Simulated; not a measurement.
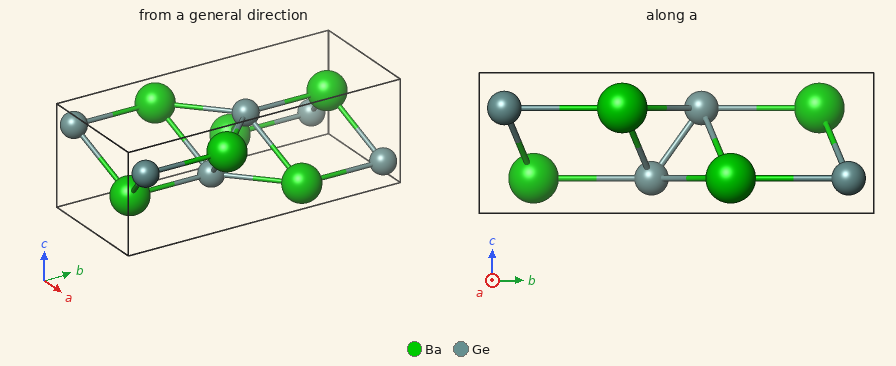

Shown here is a ball-and-stick view of the crystal, taken from a general direction and along the a axis. Thin lines show the conventional unit cell, with boundary atoms drawn in all their periodic places.

**Which compound is drawn?**

BaGe. The cell holds 4 Ba, 4 Ge, counting shared atoms by their share.

**What kind of lattice is this?**

Base-centred orthorhombic.

**Give the space group.**

Cmcm (No. 63), with Ba on 4c and Ge on 4c.

**How far does the bonding extend?**

With all bonds counted the structure is a three-dimensional framework. Leaving out the bonds to Ba, what remains is Ge chains along [001].

Starting structure: a structure listed in the Materials Project. Earlier steps of the study may have refined or changed the cell and positions. The program was used for an electronic-structure calculation on it.

The PBE single point behind this (4 atoms in its input) took 2.3 s on one thread of AMD EPYC 9R45 (Zen 5). The host was shared, so the time is rough. The program was a development build.
